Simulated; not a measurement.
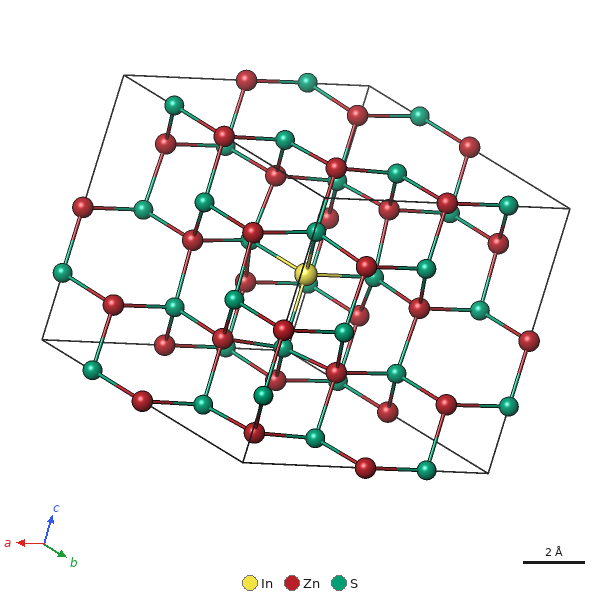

Drawn in the ball-and-stick manner and seen from a general direction. The frame is the supercell; atoms at its boundary are shown with their periodic copies. The host is ZnS, in a cell of 32 sites, and the cell is neutral.

Identify the point defect.

Answer. Indium on a zinc site (a substitutional impurity). It is bonded to four S in a tetrahedral arrangement at about 2.6 Å.

Method used: DFT PBE, scalar-relativistic, plane waves, PAW. It ran with plane waves up to 420 eV, a 2×2×2 k-point grid, Gaussian smearing of 0.02 eV, collinear spins.

Is the defect magnetic?

Answer. Yes, a net moment of 1.0 μB per cell in this solution.

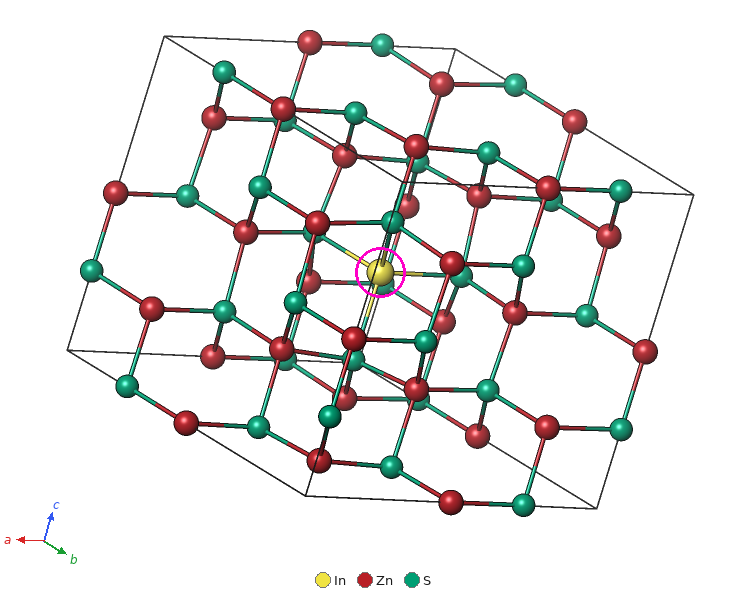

The same cell with a ring at the defect's site.

The atoms were relaxed in the host's cell with DFT PBE, scalar-relativistic, plane waves, PAW.

Timing: the PBE relaxation behind this (32 atoms in its input) took 69 s of wall time on 8 threads of Arm Neoverse V1, with a peak memory of 2.4 GiB. The machine was shared with other jobs. The program was a development build.
